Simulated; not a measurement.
System Pd3Au (space group Pm-3m, No. 221); source of the atomic positions: the geometry relaxed with the program, DFT PBE, scalar-relativistic, plane waves, PAW.

```
Pd Au
1.0
     3.99626    0.00000    0.00000
     0.00000    3.99626    0.00000
     0.00000    0.00000    3.99626
Pd Au
3 1
Direct
  0.50000 0.50000 0.00000
  0.50000 0.00000 0.50000
  0.00000 0.50000 0.50000
  0.00000 0.00000 0.00000
```

Bonds are taken as Au–Pd below 3.2 Å and Pd–Pd below 3.2 Å; no other contact counts. The graph is simplified in the usual way: terminal and isolated atoms are pruned, two-connected atoms become edges.

Derive the underlying net.

The result is a uninodal 12-connected, three-periodic net: Pd and Au are 12-connected nodes. It is the fcu net, known from cubic close packing. It is a single net, without interpenetration.

```
     node  links  point symbol                  coordination sequence
Pd and Au     12    3²⁴·4³⁶·5⁶  12 42 92 162 252 362 492 642 812 1002
```

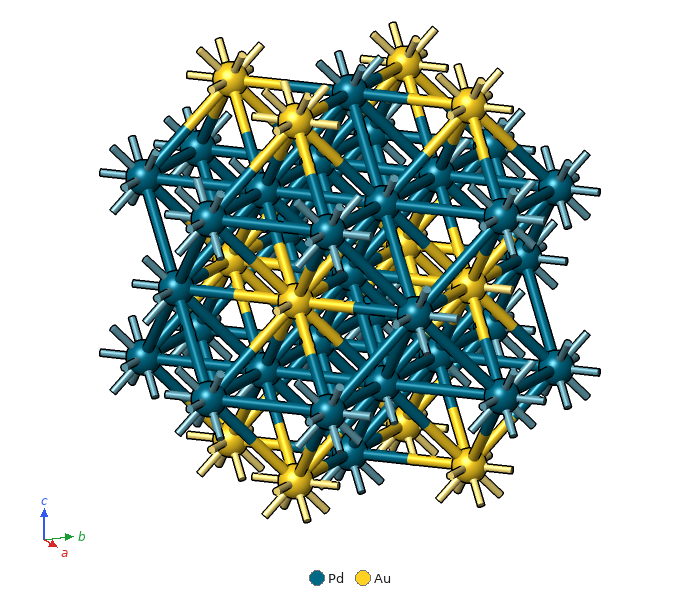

Nodes are coloured by element. Edges to nodes outside the piece are drawn as stubs.

Time and hardware: the PBE cell relaxation behind this (4 atoms in its input) needed 63 s (wall time) on one thread of Intel Xeon Platinum 8259CL (Skylake/Cascade Lake). The host was shared, so the time is rough. The program was a development build.
